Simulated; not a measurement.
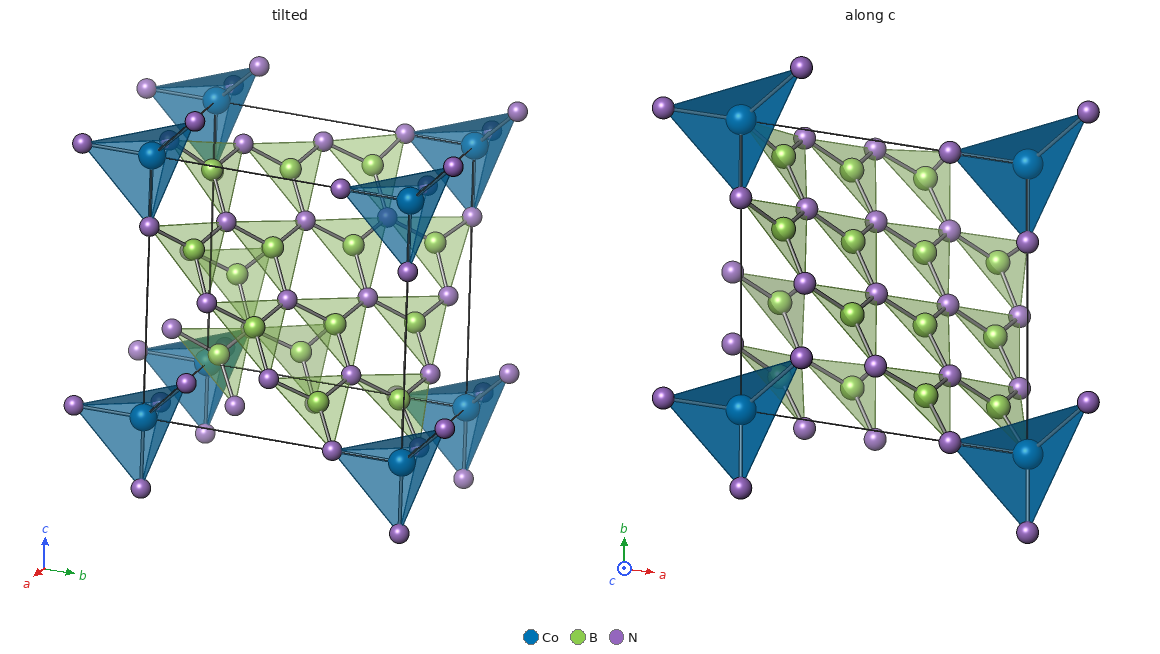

Structure drawing (polyhedral), viewed slightly off an axis and along the c axis. The edges of the simulation cell are marked. Some atoms of the next cells are drawn as well.

What can be read from this drawing?

Its composition is CoB15N16. It has 32 atoms to the cell (1 Co, 15 B, 16 N). The polyhedra are BN3 triangles and CoN4 tetrahedra; they share corners. Co bonds to four N in a distorted tetrahedral arrangement. Around each B lie three N in a trigonal planar arrangement. The bonds build a three-dimensional framework.

The structure was taken from a structure listed in the Materials Project, repeated into a supercell with a point defect put in. The atoms were relaxed in a fixed cell with the program, DFT PBE+D3(BJ), scalar-relativistic, plane waves, PAW.

The PBE+D3(BJ) relaxation behind this (32 atoms in its input) took 1.9 min (wall time) on 4 threads of Arm Neoverse V2, with a peak memory of 0.94 GiB. The host was shared with other jobs. The program was a development build.
